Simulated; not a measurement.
# Cd2TeSe: what the fields show

```
Cd Te Se
1.0
     2.21309   -3.85343    0.01191
    -4.46158   -0.02044    0.00395
     0.00646    0.02621   -7.34764
Cd Te Se
2 1 1
Cartesian
  -0.0093 -2.5772 -3.8183
  -4.4451 -0.0036 -7.2049
  -2.2583 -3.8334 -2.7211
  -0.0032 -2.5595 -6.4381
```

Space group P1; a structure from a database of computed crystals, not necessarily the ambient phase; changed on purpose from its base cell (all atoms moved at random, cell strained at random); not relaxed (largest force 0.3 eV/Å).

Level of theory: DFT PBE, scalar-relativistic, plane waves, PAW.

The density is the valence pseudo-density of a PAW calculation; it isn't the true density close to the nuclei.

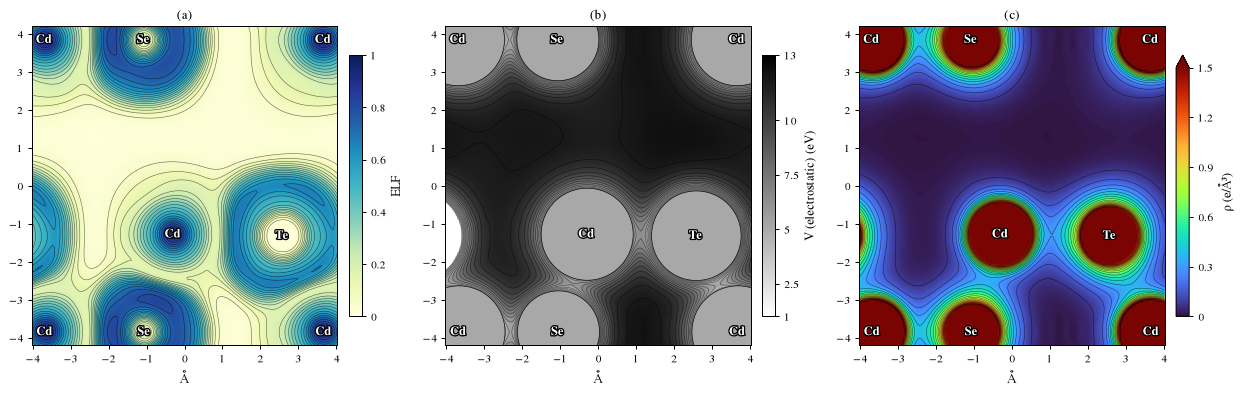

Figure 1. (a) ELF; (b) electrostatic potential (local pseudopotential plus Hartree) felt by an electron; (c) valence charge density (pseudo) on the (110) plane of the conventional cell. Grey discs cover the atomic cores in the potential map.

**What does the map show?**

Atoms in the plane: Cd, Te and Se.
Cd–Se (2.62 Å): the density is about 0.4 e/Å³ at the midpoint; the ELF is about 0.40 at the midpoint.
Cd–Te (2.76 Å): ρ is about 0.38 e/Å³ halfway; the ELF is about 0.50 at the midpoint and 0.20 at its lowest between the atoms.
Cd–Se (2.68 Å): the density is about 0.35 e/Å³ at the midpoint; the ELF is about 0.40 at the midpoint and 0.15 at its lowest between the atoms.
Cd–Te (2.88 Å): ρ at the midpoint is about 0.31 e/Å³; the ELF is about 0.50 at the midpoint and 0.15 at its lowest between the atoms.
Between the atoms the lowest density in this plane is 0.006 e/Å³.
The features right at Cd lie inside the PAW spheres, where the map follows smoothed inner orbitals and isn't to be read closely.
Outside the cores the potential energy rises away from the atoms and is highest about 2.6 Å from the nearest atoms; its zero is arbitrary.

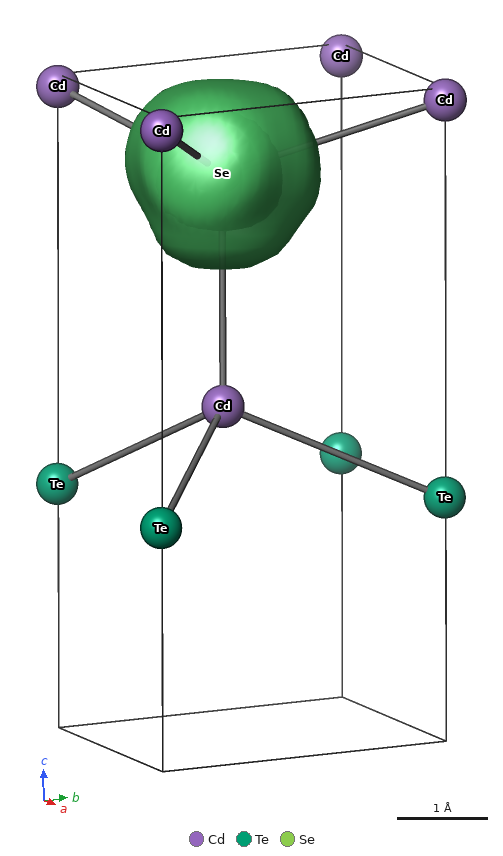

Figure 2. Isosurface of the ELF at 0.75 (green), seen slightly off an axis. Core shells and regions of very low density are left out. Sticks mark near contacts.

**Where are the electrons localised?**

At this value the surface marks out one region wrapped around Se (its valence shell), counted in one cell of 4 atoms. Any copies at cell faces, edges or corners count once.

Timing: the PBE single point behind this (4 atoms in its input) needed 2.9 min of wall time on one thread (processor not recorded). Command: `dft run input.yaml --threads 1 --pin off --max-ram 1331MiB --backend cpu --events-out ev --progress --plain --runs-dir out`. The program was a development build.
